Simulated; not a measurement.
System: Y, space group P6_3/mmc (No. 194).

Structure:
```xyz
2
Lattice="3.6474 0.0000 0.0000 -1.8237 3.1587 0.0000 0.0000 0.0000 5.7306" Properties=species:S:1:pos:R:3 pbc="T T T"
Y     1.8237    1.0529    4.2980
Y     0.0000    2.1058    1.4326
```

Method: plane-wave DFT, no spin polarisation; energies at scaled volumes of the given cell, shape and fractions fixed, counted from the fit's minimum, third-order Birch-Murnaghan fit. Level: PBE.

- k mesh: 8×8×5
- occupations: Fermi–Dirac
- smearing width: 0.05 eV
- potentials: NC
- wave cutoff: 979.6 eV
- density cutoff: 3918 eV

Describe the result: the energy and pressure against volume. The volume takes the values 31.03, 31.69, 32.35, 33.01, 33.67, 34.33, 34.99 Å³/atom.

A third-order Birch–Murnaghan fit gives V0 = 32.92 Å³/atom, B0 = 40.1 GPa. The energy is 14.57 meV/atom at volume 31.03 Å³/atom and 15.16 meV/atom at 34.99 Å³/atom; the lowest computed point is at volume 33.01 Å³/atom (0.03 meV/atom), and no other minimum shows. The pressure falls from 2.57 GPa at volume 31.03 Å³/atom to −2.25 GPa at 34.99 Å³/atom, and changes sign near 32.92 Å³/atom.

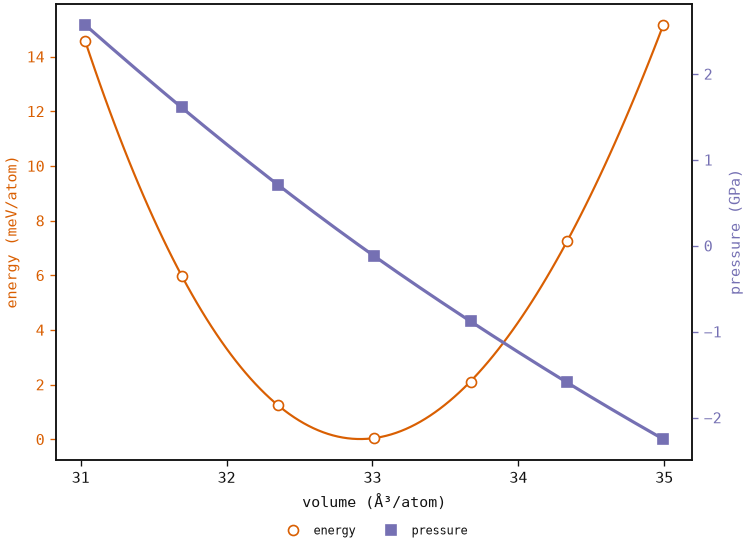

Caveats: the atomic fractions, and in a volume scan the shape, are frozen while scaling, which makes layered, chain and framework solids too stiff.

Run time: the PBE equation of state behind this (2 atoms in its input) needed 16 s (wall time) on 2 threads of Intel Xeon Platinum 8375C (Ice Lake). The host was shared, so the time is rough. The program was a development build.
